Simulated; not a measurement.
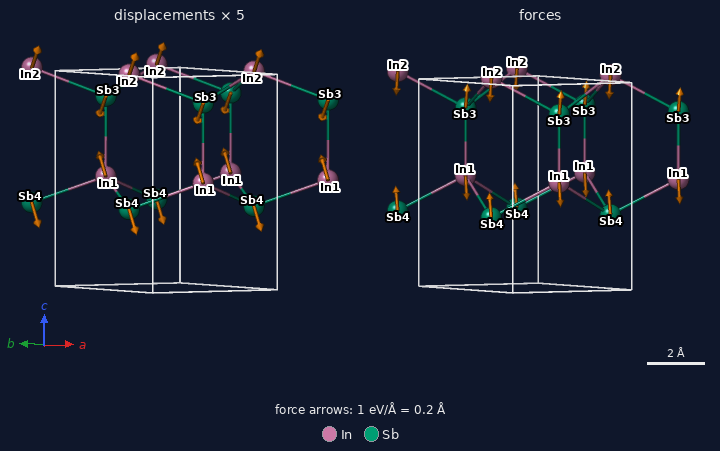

Left: crystalline InSb (set up in Cmc2_1) in its unrelaxed database cell, with orange arrows for the displacements applied to it (without the part that the change of the cell carries along). Right: the displaced structure with the computed forces. Besides, the cell is strained by −2.7 % along [1 2 0], −3.8 % along c, −4.5 % along a (volume −10.6 %). The picture is a ball-and-stick view of the cell of the calculation, reduced to other axes, repeated 2 × 2 × 1 with one cell outlined, seen from a free direction. Lengths and directions refer to the drawn axes.

Level of theory: DFT PBE, scalar-relativistic, plane waves, PAW. Set-up: plane-wave cutoff 420 eV; k-point mesh 10 × 10 × 6; occupations gaussian; smearing width 0.1 eV; no spin polarisation.

Where do the forces point?

Answer. Atoms are displaced by 0.24 Å relative to the cell: In1 0.24 Å along [1 2 1], Sb4 0.24 Å along [−1 −2 −1]. No relaxation follows. Energy change: +573 meV per atom. The pressure goes from 1.4 to 12.7 GPa. The principal stresses (compression positive) are 29.5 GPa along c, 8.2 GPa along a, 0.4 GPa along [1 2 0]. The largest forces, 4.6 eV/Å, act on In1, In2, Sb3 and Sb4; on Sb3 it points along [−1 −2 3]. The forces mostly point back along the displacements (cosine −0.84). Near-neighbour distances before and after: In–Sb 2.840 → 2.397 to 3.204 Å. The space group stays Cmc2_1 (No. 36).

Cost: of two timed runs behind this (PBE single point; inputs of 4 atoms), the shorter took 40 s of wall time and the longer 76 s, on one thread of Intel Xeon Platinum 8488C (Sapphire Rapids), where recorded. Launch command of the longer: `dft run input.yaml --threads 1 --pin off --max-ram 1331MiB --backend cpu --events-out ev --progress --plain --runs-dir out`. Some hosts were shared with other jobs. The program was a development build.
